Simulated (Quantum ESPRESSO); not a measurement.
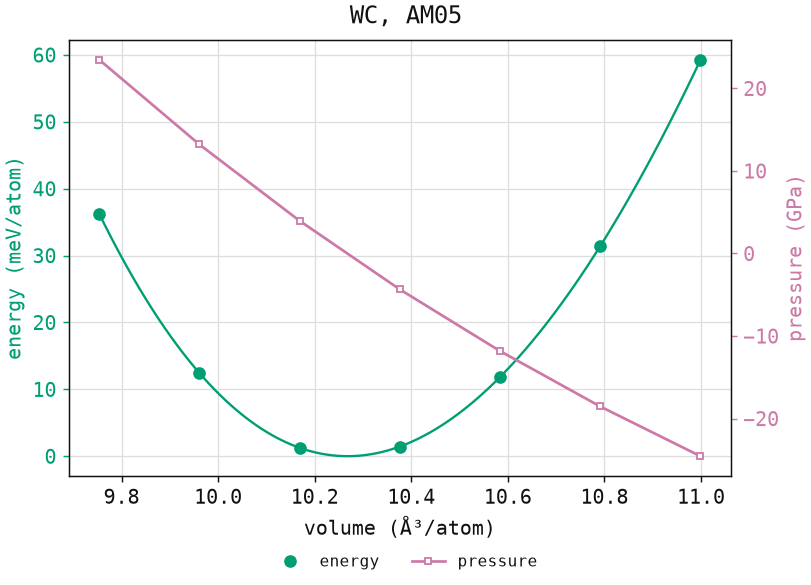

The plot gives the computed energy and pressure against volume for WC, space group P-6m2 (No. 187).

The given structure:
```yaml
crystal:
  lattice:
    - [2.90650, 0.00000, 0.00000]
    - [-1.45325, 2.51710, 0.00000]
    - [0.00000, 0.00000, 2.83660]
  atoms:
    - { symbol: W, position: [0.00000, 0.00000, 0.00000] }
    - { symbol: C, position: [0.66667, 0.33333, 0.50000] }
```

Computed with Quantum ESPRESSO 7.5: plane-wave DFT, spinors without magnetism; energies at scaled volumes of the given cell, shape and fractions fixed, counted from the fit's minimum, third-order Birch-Murnaghan fit. Level: AM05, spin-orbit coupling, no spin polarisation.

```csv
setting,value
k mesh,10×10×9
occupations,Fermi–Dirac
smearing width,0.05 eV
potentials,PseudoDojo 0.4 FR PBE standard
wave cutoff,1116 eV
density cutoff,4463 eV
```

### Give the fitted equation-of-state parameters.

A third-order Birch–Murnaghan fit gives V0 = 10.27 Å³/atom, B0 = 412 GPa and B′ = 4.3.

### How does the pressure vary with volume?

It falls from 23.48 GPa at volume 9.75 Å³/atom to −24.56 GPa at 11.00 Å³/atom, and changes sign near 10.27 Å³/atom.

Caveats: potentials made for another functional; the atomic fractions, and in a volume scan the shape, are frozen while scaling, which makes layered, chain and framework solids too stiff.

The computed values:

| volume (Å³/atom) | energy (meV/atom) | pressure (GPa) |
| --- | --- | --- |
| 9.75 | 36.22 | 23.48 |
| 9.96 | 12.42 | 13.21 |
| 10.17 | 1.25 | 3.96 |
| 10.38 | 1.44 | −4.35 |
| 10.58 | 11.86 | −11.82 |
| 10.79 | 31.45 | −18.54 |
| 11.00 | 59.29 | −24.56 |

Time and hardware: the AM05 equation of state with spin-orbit coupling behind this (2 atoms in its input) took 9.7 min of wall time on one thread of Arm Neoverse V2. Launch command: `OMP_NUM_THREADS=1 pw.x -in pw.in > pw.out`. The host was shared, so the time is rough.
